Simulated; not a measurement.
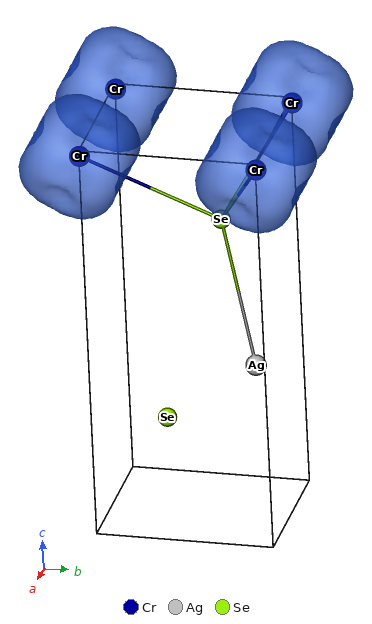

The picture shows: CrAgSe2. Isosurface of the spin density (up minus down) at +0.15 e/Å³ (blue), seen at an oblique angle. Sticks mark near contacts.

Space group P1; started from the CrAgSe2 prototype; changed on purpose from its base cell (atom 2 (Ag) moved 0.2 A along x); spin-polarised.

Level of theory: DFT PBE, scalar-relativistic, plane waves, PAW.

> Where is the spin, and how is it ordered?

The largest spin moments sit on Cr: +2.8 μB in one cell of 4 atoms, with smaller moments on other sites: Se (up to −0.09 μB): parallel main moments, as the calculation's own cell holds one site of this kind. The cell of the calculation (4 atoms) carries 3.0 μB of net spin moment.

Run time: the PBE single point behind this (4 atoms in its input) took 85 s on 4 threads of Arm Neoverse V2, with a peak memory of 2.2 GiB. The host was shared with other jobs. The program was a development build.
